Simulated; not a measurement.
# Run report: Ti, geometry relaxation (part 1 of 3)

The run: geometry relaxation of Ti (slab, 24 atoms in the cell). Method and program: DFT PBE, scalar-relativistic, plane waves, PAW, no spin polarisation.

The structure derives from an entry of the Crystallography Open Database. The input holds or restrains some coordinates. It belongs to a series of runs on one base structure; here: clean slab, lower half held. Figures and captions count atoms from 1; the log counts them from 0 in places.

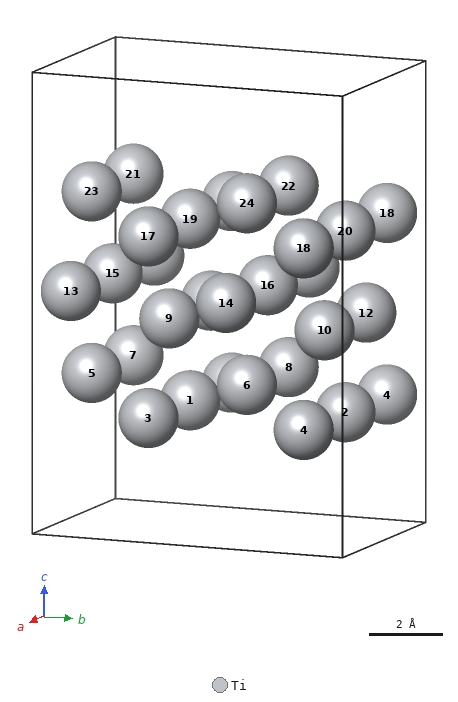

Figure 1. The input geometry (spheres-only view of the cell of the calculation, with the vacuum cut short, seen slightly off an axis; atoms are numbered from 1 in the order of the input). An atom can appear more than once, as a periodic image.

## Input file
```yaml
crystal:
  lattice:
    - [5.8769161223, 0.0, 0.0]
    - [0.0, 9.3012680293, 0.0]
    - [0.0, 0.0, 22.9378184341]
  atoms:
    - { symbol: Ti, position: [0.5, 0.375, 0.3705670626] }
    - { symbol: Ti, position: [0.5, 0.875, 0.3705670626] }
    - { symbol: Ti, position: [0.0, 0.375, 0.3705670626] }
    - { symbol: Ti, position: [0.0, 0.875, 0.3705670626] }
    - { symbol: Ti, position: [0.75, 0.125, 0.4075479019] }
    - { symbol: Ti, position: [0.75, 0.625, 0.4075479019] }
    - { symbol: Ti, position: [0.25, 0.125, 0.4075479019] }
    - { symbol: Ti, position: [0.25, 0.625, 0.4075479019] }
    - { symbol: Ti, position: [0.75, 0.375, 0.4815095804] }
    - { symbol: Ti, position: [0.75, 0.875, 0.4815095804] }
    - { symbol: Ti, position: [0.25, 0.375, 0.4815095804] }
    - { symbol: Ti, position: [0.25, 0.875, 0.4815095804] }
    - { symbol: Ti, position: [0.0, 0.125, 0.5184904196] }
    - { symbol: Ti, position: [0.0, 0.625, 0.5184904196] }
    - { symbol: Ti, position: [0.5, 0.125, 0.5184904196] }
    - { symbol: Ti, position: [0.5, 0.625, 0.5184904196] }
    - { symbol: Ti, position: [0.0, 0.375, 0.5924520981] }
    - { symbol: Ti, position: [0.0, 0.875, 0.5924520981] }
    - { symbol: Ti, position: [0.5, 0.375, 0.5924520981] }
    - { symbol: Ti, position: [0.5, 0.875, 0.5924520981] }
    - { symbol: Ti, position: [0.25, 0.125, 0.6294329374] }
    - { symbol: Ti, position: [0.25, 0.625, 0.6294329374] }
    - { symbol: Ti, position: [0.75, 0.125, 0.6294329374] }
    - { symbol: Ti, position: [0.75, 0.625, 0.6294329374] }
basis:
  ecutwfc: 420
kpoints:
  mp_grid: { grid: [5, 3, 1] }
hamiltonian:
  xc: pbe
scf:
  occupations: { method: gaussian, width: 0.1 }
output:
  forces: true
  eigenvalues: true
  write_density: true
  write_potential: true
  elf: true
  volumetric_format: npy
relax:
  adjacent_minimum: "off"
  f_tol: 0.03
  max_steps: 70
  constraints: [{ sites: [0, 1, 2, 3, 4, 5, 6, 7, 8, 9, 10, 11] }]
efield:
  axis: 3
  dipole_correction: true
  ramp_width: 0.04
```

Run on 4 threads of Arm Neoverse V2, 24 GiB of memory available, shared host.

Launched with:
```bash
dft run input.yaml --threads 4 --pin off --max-ram 10240MiB --backend cpu --events-out ev --progress --plain --runs-dir out
```

## The program's output
```
Engine: dft, aarch64-unknown-linux-gnu
Pseudopotentials: kind: paw
Pseudopotential: Ti, paw, valence charge 12, recommended cutoff 420 eV (normal), Ti.paw
Functional definition: PBE
  parameter kappa = 0.804
  parameter beta = 0.06672455060314922
  exchange = pbe_x(kappa = kappa, mu = beta*pi^2/3)
  correlation = pbe_c(beta = beta)
Crystal: 24 atoms, lattice volume = 1253.845 Å³
Basis set: ecut = 420 eV, 24541 PW (Γ), exchange–correlation on 80×128×320 points (8 copies of the dense FFT grid, shifted against one another)
Bands: 173, of which v1, the nominal top of the filled ones, is band 144 counted from 1 (143 counted from 0)
Symmetry: 16 space group operations
k-points: 6 of 15
Non-local potential: Ti, projectors of the file, l = 0: 3, l = 1: 2, l = 2: 3, l = 3: 1
PAW form: soft (Blöchl's): semilocal exchange-correlation on the pseudo side does not see the compensation charge
PAW one-centre angular grid: Ti, 590 points (default); XC on 64 Gauss nodes
Initial density: superposition of atomic densities (neutral atoms: chi_scale 0, normalization atom), corrected by the library's trained network
Initial wavefunctions: pseudopotential atomic-orbital guess
Functional: x = pbe(κ = 0.804, μ = 0.2195149727645171), c = pbe(β = 0.06672455060314922)
SCF iter   1: F=—  HF=-59978.139807 eV  |F-HF|=—  |Δ(HF+E_count)|=         —  Δρ=7.05e-3  dr2=1.65e0  ethr=1.77e-3  p=-0.000 e·Å  D=-1.60e-14 V/Å  ΔV_dip=0.00 eV  dr2_dipole=2.51e-10  V_vac-E_F(+/−)=3.70/3.70 eV  ⟨swp⟩=10.0  Hψ=5064  notcnv=0
efield: sawtooth ramp at fractional position 0.9800 (placed from the atoms, in the widest stretch of the axis that holds none; the zero of the levels goes with the place), width 0.0400; the density the first Hamiltonian is built on has a dipole p = -0.000 e·Å; the dipole correction subtracts the counter field D = -1.60e-14 V/Å, which shifts the + side's vacuum level by +0.00 eV against the − side's; the planar-averaged density in the ramp window peaks in size at 2.9e-5 e/Å³
preconditioner: auto → LDOS  [metal: Δε(μ)=0.028 eV  Ē_g=2.031 eV  σ=0.100 eV  W_gap=0.16  n_scr=194 (ndim 8)  ℏωp=10.3 eV  f_vac=0.575  D(μ)=43.55/eV (n_scr^D=332)  β→1.0]
SCF iter   2: F=—  HF=-59978.125178 eV  |F-HF|=—  |Δ(HF+E_count)|=   1.46e-2  Δρ=3.27e-3  dr2=3.18e-1  ethr=5.72e-4  p=0.000 e·Å  D=2.52e-6 V/Å  ΔV_dip=-0.00 eV  dr2_dipole=2.81e-8  V_vac-E_F(+/−)=3.79/3.79 eV  ⟨swp⟩=2.8  Hψ=1590  notcnv=0  defer=27
SCF iter   3: F=—  HF=-59978.118880 eV  |F-HF|=—  |Δ(HF+E_count)|=   6.30e-3  Δρ=7.82e-4  dr2=2.04e-2  ethr=1.10e-4  p=0.000 e·Å  D=1.08e-6 V/Å  ΔV_dip=-0.00 eV  dr2_dipole=1.44e-8  V_vac-E_F(+/−)=3.79/3.79 eV  ⟨swp⟩=2.0  Hψ=1395  notcnv=0  defer=27
SCF iter   4: F=—  HF=-59978.120198 eV  |F-HF|=—  |Δ(HF+E_count)|=   1.32e-3  Δρ=2.11e-4  dr2=5.83e-4  ethr=7.08e-6  p=-0.000 e·Å  D=-2.51e-7 V/Å  ΔV_dip=0.00 eV  dr2_dipole=1.06e-10  V_vac-E_F(+/−)=3.79/3.79 eV  ⟨swp⟩=2.0  Hψ=1333  notcnv=0  defer=19
SCF iter   5: F=—  HF=-59978.120412 eV  |F-HF|=—  |Δ(HF+E_count)|=   2.14e-4  Δρ=6.66e-5  dr2=1.04e-4  ethr=2.02e-7  p=-0.000 e·Å  D=-7.13e-8 V/Å  ΔV_dip=0.00 eV  dr2_dipole=9.85e-11  V_vac-E_F(+/−)=3.79/3.79 eV  ⟨swp⟩=3.5  Hψ=2092  notcnv=0  defer=19
SCF iter   6: F=-59978.120492 eV  HF=-59978.120499 eV  |F-HF|=6.19e-6  |Δ(HF+E_count)|=   8.70e-5  Δρ=2.72e-5  dr2=1.78e-5  ethr=7.81e-9  p=-0.000 e·Å  D=-1.06e-7 V/Å  ΔV_dip=0.00 eV  dr2_dipole=3.57e-17  V_vac-E_F(+/−)=3.78/3.78 eV  ⟨swp⟩=25.2  Hψ=9925  notcnv=0
SCF 1 converged in 6 iterations: F = -59978.120492 eV  dr2 = 1.78e-5
  greatest PAW one-centre occupation: 0.999 electrons in one spin orbital (limit 2), on the Ti atom at site 15 (counted from 0), in its partial waves of l = 0
relax step   1: F+E_penalty+E_count = -59978.12049244 eV  Δ(F+E_penalty+E_count) = +0.000e0 eV  max|allowed force component| = 3.722e-1 eV/Å  Δτ_max = 0.0000 Å  (6 SCF iters, dr2 threshold 2.25e-5 eV, accepted)
Initial density: handed on by an earlier stage of this run
Initial wavefunctions: those handed on with the density
SCF iter   1: F=—  HF=-59978.931869 eV  |F-HF|=—  |Δ(HF+E_count)|=         —  Δρ=1.43e-2  dr2=1.59e1  ethr=3.10e-3  p=0.000 e·Å  D=2.80e-7 V/Å  ΔV_dip=-0.00 eV  dr2_dipole=1.20e-1  V_vac-E_F(+/−)=3.85/3.85 eV  ⟨swp⟩=5.0  Hψ=2426  notcnv=0  defer=1
efield: sawtooth ramp at fractional position 0.9800 (handed on by an earlier solve), width 0.0400; the density the first Hamiltonian is built on has a dipole p = 0.000 e·Å; the dipole correction subtracts the counter field D = 2.80e-7 V/Å, which shifts the + side's vacuum level by -0.00 eV against the − side's; the planar-averaged density in the ramp window peaks in size at 1.2e-6 e/Å³
preconditioner: auto → LDOS  [metal: Δε(μ)=0.004 eV  Ē_g=2.117 eV  σ=0.100 eV  W_gap=0.02  n_scr=194 (ndim 8)  ℏωp=10.3 eV  f_vac=0.589  D(μ)=42.70/eV (n_scr^D=324)  β→1.0]
SCF iter   2: F=—  HF=-59978.340596 eV  |F-HF|=—  |Δ(HF+E_count)|=   5.91e-1  Δρ=5.90e-3  dr2=8.65e-1  ethr=3.10e-3  p=0.020 e·Å  D=2.89e-3 V/Å  ΔV_dip=-0.07 eV  dr2_dipole=1.41e-1  V_vac-E_F(+/−)=3.72/3.79 eV  ⟨swp⟩=2.5  Hψ=1591  notcnv=0  defer=29
SCF iter   3: F=—  HF=-59978.282069 eV  |F-HF|=—  |Δ(HF+E_count)|=   5.85e-2  Δρ=2.17e-3  dr2=1.47e-1  ethr=3.00e-4  p=-0.021 e·Å  D=-3.07e-3 V/Å  ΔV_dip=0.07 eV  dr2_dipole=2.56e-4  V_vac-E_F(+/−)=3.84/3.77 eV  ⟨swp⟩=2.8  Hψ=1863  notcnv=0  defer=30
SCF iter   4: F=—  HF=-59978.261476 eV  |F-HF|=—  |Δ(HF+E_count)|=   2.06e-2  Δρ=7.77e-4  dr2=2.52e-2  ethr=5.11e-5  p=-0.026 e·Å  D=-3.78e-3 V/Å  ΔV_dip=0.09 eV  dr2_dipole=4.69e-3  V_vac-E_F(+/−)=3.85/3.76 eV  ⟨swp⟩=3.0  Hψ=1882  notcnv=0  defer=30
SCF iter   5: F=—  HF=-59978.261839 eV  |F-HF|=—  |Δ(HF+E_count)|=   3.63e-4  Δρ=2.23e-4  dr2=9.08e-4  ethr=8.75e-6  p=-0.038 e·Å  D=-5.42e-3 V/Å  ΔV_dip=0.12 eV  dr2_dipole=1.88e-4  V_vac-E_F(+/−)=3.88/3.75 eV  ⟨swp⟩=2.0  Hψ=1294  notcnv=0  defer=30
SCF iter   6: F=—  HF=-59978.262608 eV  |F-HF|=—  |Δ(HF+E_count)|=   7.68e-4  Δρ=8.68e-5  dr2=2.06e-4  ethr=3.15e-7  p=-0.044 e·Å  D=-6.35e-3 V/Å  ΔV_dip=0.15 eV  dr2_dipole=3.14e-5  V_vac-E_F(+/−)=3.89/3.75 eV  ⟨swp⟩=2.8  Hψ=1413  notcnv=0  defer=30
SCF iter   7: F=—  HF=-59978.262678 eV  |F-HF|=—  |Δ(HF+E_count)|=   7.01e-5  Δρ=5.20e-5  dr2=9.25e-5  ethr=7.17e-8  p=-0.048 e·Å  D=-7.00e-3 V/Å  ΔV_dip=0.16 eV  dr2_dipole=8.01e-7  V_vac-E_F(+/−)=3.91/3.75 eV  ⟨swp⟩=2.2  Hψ=1308  notcnv=0  defer=30
SCF iter   8: F=—  HF=-59978.262700 eV  |F-HF|=—  |Δ(HF+E_count)|=   2.26e-5  Δρ=2.83e-5  dr2=1.34e-5  ethr=3.21e-8  p=-0.052 e·Å  D=-7.52e-3 V/Å  ΔV_dip=0.17 eV  dr2_dipole=3.20e-8  V_vac-E_F(+/−)=3.92/3.75 eV  ⟨swp⟩=2.7  Hψ=1321  notcnv=0  defer=30
SCF iter   9: F=-59978.262701 eV  HF=-59978.262701 eV  |F-HF|=4.24e-7  |Δ(HF+E_count)|=   4.65e-7  Δρ=5.81e-6  dr2=6.89e-7  ethr=3.01e-9  p=-0.053 e·Å  D=-7.68e-3 V/Å  ΔV_dip=0.18 eV  dr2_dipole=8.60e-8  V_vac-E_F(+/−)=3.92/3.74 eV  ⟨swp⟩=27.5  Hψ=10572  notcnv=0
SCF 2 converged in 9 iterations: F = -59978.262701 eV  dr2 = 6.89e-7
relax step   2: F+E_penalty+E_count = -59978.26270123 eV  Δ(F+E_penalty+E_count) = -1.422e-1 eV  max|allowed force component| = 1.431e-1 eV/Å  Δτ_max = 0.1949 Å  (9 SCF iters, dr2 threshold 8.66e-6 eV, accepted)
SCF iter   1: F=—  HF=-59978.302862 eV  |F-HF|=—  |Δ(HF+E_count)|=         —  Δρ=3.02e-3  dr2=6.54e-1  ethr=2.28e-3  p=-0.053 e·Å  D=-7.68e-3 V/Å  ΔV_dip=0.18 eV  dr2_dipole=1.56e-4  V_vac-E_F(+/−)=3.91/3.73 eV  ⟨swp⟩=3.0  Hψ=1610  notcnv=0  defer=18
efield: sawtooth ramp at fractional position 0.9800 (handed on by an earlier solve), width 0.0400; the density the first Hamiltonian is built on has a dipole p = -0.053 e·Å; the dipole correction subtracts the counter field D = -7.68e-3 V/Å, which shifts the + side's vacuum level by +0.18 eV against the − side's; the planar-averaged density in the ramp window peaks in size at 6.9e-7 e/Å³
preconditioner: auto → LDOS  [metal: Δε(μ)=0.013 eV  Ē_g=2.074 eV  σ=0.100 eV  W_gap=0.07  n_scr=194 (ndim 8)  ℏωp=10.3 eV  f_vac=0.583  D(μ)=43.43/eV (n_scr^D=332)  β→1.0]
SCF iter   2: F=—  HF=-59978.277092 eV  |F-HF|=—  |Δ(HF+E_count)|=   2.58e-2  Δρ=1.29e-3  dr2=6.79e-2  ethr=2.27e-4  p=-0.051 e·Å  D=-7.32e-3 V/Å  ΔV_dip=0.17 eV  dr2_dipole=7.34e-3  V_vac-E_F(+/−)=3.92/3.75 eV  ⟨swp⟩=1.8  Hψ=1245  notcnv=0  defer=18
SCF iter   3: F=—  HF=-59978.276781 eV  |F-HF|=—  |Δ(HF+E_count)|=   3.11e-4  Δρ=4.04e-4  dr2=7.64e-3  ethr=2.36e-5  p=-0.046 e·Å  D=-6.64e-3 V/Å  ΔV_dip=0.15 eV  dr2_dipole=3.03e-4  V_vac-E_F(+/−)=3.90/3.75 eV  ⟨swp⟩=2.0  Hψ=1694  notcnv=0  defer=18
SCF iter   4: F=—  HF=-59978.276458 eV  |F-HF|=—  |Δ(HF+E_count)|=   3.24e-4  Δρ=1.53e-4  dr2=5.32e-4  ethr=2.65e-6  p=-0.045 e·Å  D=-6.43e-3 V/Å  ΔV_dip=0.15 eV  dr2_dipole=1.45e-6  V_vac-E_F(+/−)=3.89/3.75 eV  ⟨swp⟩=2.7  Hψ=1753  notcnv=0  defer=18
SCF iter   5: F=—  HF=-59978.277091 eV  |F-HF|=—  |Δ(HF+E_count)|=   6.33e-4  Δρ=5.12e-5  dr2=4.46e-5  ethr=1.85e-7  p=-0.043 e·Å  D=-6.15e-3 V/Å  ΔV_dip=0.14 eV  dr2_dipole=3.22e-10  V_vac-E_F(+/−)=3.89/3.75 eV  ⟨swp⟩=3.3  Hψ=1771  notcnv=0  defer=17
SCF iter   6: F=—  HF=-59978.277118 eV  |F-HF|=—  |Δ(HF+E_count)|=   2.67e-5  Δρ=2.47e-5  dr2=1.30e-5  ethr=1.55e-8  p=-0.041 e·Å  D=-5.95e-3 V/Å  ΔV_dip=0.14 eV  dr2_dipole=2.70e-6  V_vac-E_F(+/−)=3.89/3.75 eV  ⟨swp⟩=2.5  Hψ=1471  notcnv=0  defer=17
SCF iter   7: F=—  HF=-59978.277124 eV  |F-HF|=—  |Δ(HF+E_count)|=   5.90e-6  Δρ=9.79e-6  dr2=2.70e-6  ethr=4.50e-9  p=-0.040 e·Å  D=-5.80e-3 V/Å  ΔV_dip=0.13 eV  dr2_dipole=1.42e-8  V_vac-E_F(+/−)=3.88/3.75 eV  ⟨swp⟩=2.0  Hψ=1335  notcnv=0  defer=17
SCF iter   8: F=-59978.277124 eV  HF=-59978.277124 eV  |F-HF|=4.39e-8  |Δ(HF+E_count)|=   8.52e-7  Δρ=3.70e-6  dr2=4.39e-7  ethr=4.44e-10  p=-0.040 e·Å  D=-5.73e-3 V/Å  ΔV_dip=0.13 eV  dr2_dipole=4.30e-9  V_vac-E_F(+/−)=3.88/3.75 eV  ⟨swp⟩=23.0  Hψ=8809  notcnv=0
SCF 3 converged in 8 iterations: F = -59978.277124 eV  dr2 = 4.39e-7
  Residual-converged pass: ⟨swp⟩=1.0  Hψ=1062  notcnv=0  max |occ|·‖R‖ = 7.0e-9 eV (tolerance 1.0e-8 eV)  dr2=4.39e-7  dr2_onsite=9.65e-9  max |Δocc| = 3.3e-11
relax step   3: F+E_penalty+E_count = -59978.27712443 eV  Δ(F+E_penalty+E_count) = -1.442e-2 eV  max|allowed force component| = 1.577e-2 eV/Å  Δτ_max = 0.0418 Å  (8 SCF iters, dr2 threshold 1.28e-6 eV, accepted)
iter 1 solved again at ethr=1.73e-10 eV; its pass at ethr=3.10e-3 eV (dr2=4.99e-7 eV) is discarded
SCF iter   1: F=—  HF=-59978.276587 eV  |F-HF|=—  |Δ(HF+E_count)|=         —  Δρ=3.96e-6  dr2=5.00e-7  ethr=1.73e-10  p=-0.040 e·Å  D=-5.73e-3 V/Å  ΔV_dip=0.13 eV  dr2_dipole=4.20e-9  V_vac-E_F(+/−)=3.88/3.75 eV  ⟨swp⟩=1.0  Hψ=2436  notcnv=0
efield: sawtooth ramp at fractional position 0.9800 (handed on by an earlier solve), width 0.0400; the density the first Hamiltonian is built on has a dipole p = -0.040 e·Å; the dipole correction subtracts the counter field D = -5.73e-3 V/Å, which shifts the + side's vacuum level by +0.13 eV against the − side's; the planar-averaged density in the ramp window peaks in size at 6.6e-7 e/Å³
preconditioner: auto → LDOS  [metal: Δε(μ)=0.022 eV  Ē_g=2.077 eV  σ=0.100 eV  W_gap=0.12  n_scr=194 (ndim 8)  ℏωp=10.3 eV  f_vac=0.584  D(μ)=44.00/eV (n_scr^D=332)  β→1.0]
SCF iter   2: F=—  HF=-59978.277125 eV  |F-HF|=—  |Δ(HF+E_count)|=   5.38e-4  Δρ=2.10e-6  dr2=7.67e-8  ethr=3.47e-11  p=-0.040 e·Å  D=-5.72e-3 V/Å  ΔV_dip=0.13 eV  dr2_dipole=4.35e-10  V_vac-E_F(+/−)=3.88/3.75 eV  ⟨swp⟩=10.3  Hψ=7410  notcnv=0
SCF iter   3: F=-59978.277125 eV  HF=-59978.277125 eV  |F-HF|=3.74e-9  |Δ(HF+E_count)|=   5.10e-8  Δρ=1.09e-6  dr2=2.87e-8  ethr=2.66e-11  p=-0.040 e·Å  D=-5.72e-3 V/Å  ΔV_dip=0.13 eV  dr2_dipole=6.91e-13  V_vac-E_F(+/−)=3.88/3.75 eV  ⟨swp⟩=8.8  Hψ=6897  notcnv=0
SCF 4 converged in 3 iterations: F = -59978.277125 eV  dr2 = 2.87e-8
relax step   4: F+E_penalty+E_count = -59978.27712476 eV  Δ(F+E_penalty+E_count) = -3.333e-7 eV  max|allowed force component| = 1.579e-2 eV/Å  Δτ_max = 0.0000 Å  (3 SCF iters, accepted)
```

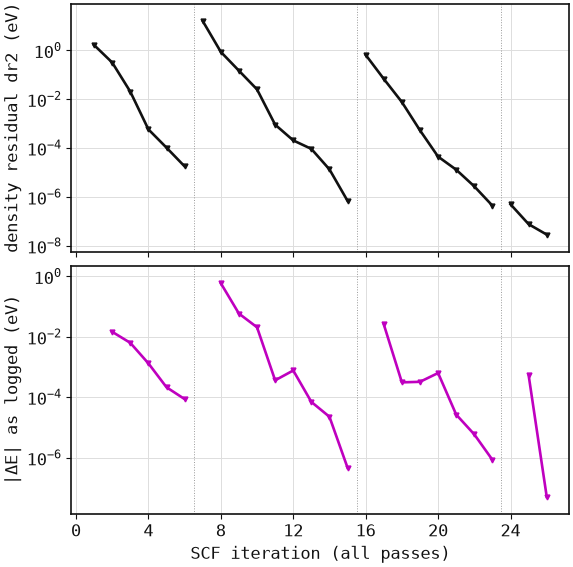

Figure 2. Convergence of the self-consistent field: density residual dr2 and size of the energy change against the SCF iteration. The dotted lines part the SCF passes of the relaxation: geometry steps, rejected trials and re-solves on a re-selected basis. The passes take 6, 9, 8 and 3 iterations.

Run time: the PBE relaxation behind this (24 atoms in its input) took 3.3 min (wall time) on 4 threads of Arm Neoverse V2. The machine was shared with other jobs. The program was a development build.
